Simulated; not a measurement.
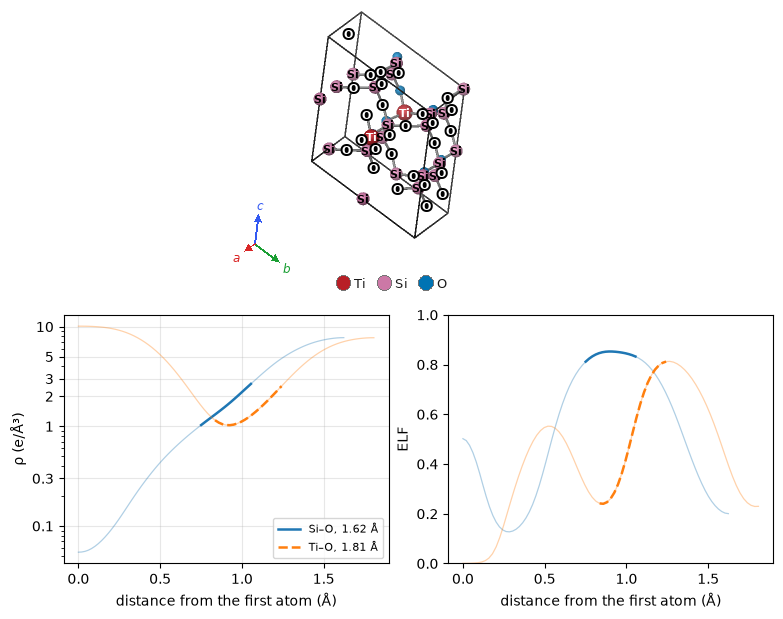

Figure 1: TiSi15O32 (cell with a defect). Valence electron density and ELF along straight lines between neighbouring atoms. Thin, pale parts lie inside the atomic spheres. The structure is drawn too.

The program warned that a starting moment wasn't kept; spin-polarised, but the moments vanished.

Computed with DFT PBE, scalar-relativistic, plane waves, PAW.

Core electrons are frozen (PAW), and the valence fields are smoothed inside the atomic spheres.

> What can be read from the curves?

Si–O (1.62 Å): the density is about 1.2 e/Å³ at the midpoint; the ELF peaks at about 0.85 between the atoms: a short, strongly polar bond.
Ti–O (1.81 Å): ρ at the midpoint is about 1 e/Å³; the ELF peaks at about 0.80 in the valence shell of O, 0.5 Å from its nucleus, and is about 0.25 at the midpoint; no shared electron pair shows on this line.

Timing: the PBE relaxation behind this (48 atoms in its input) needed 3.6 min on 4 threads of Arm Neoverse V1, with a peak memory of 3 GiB. The host was shared with other jobs. The program was a development build.
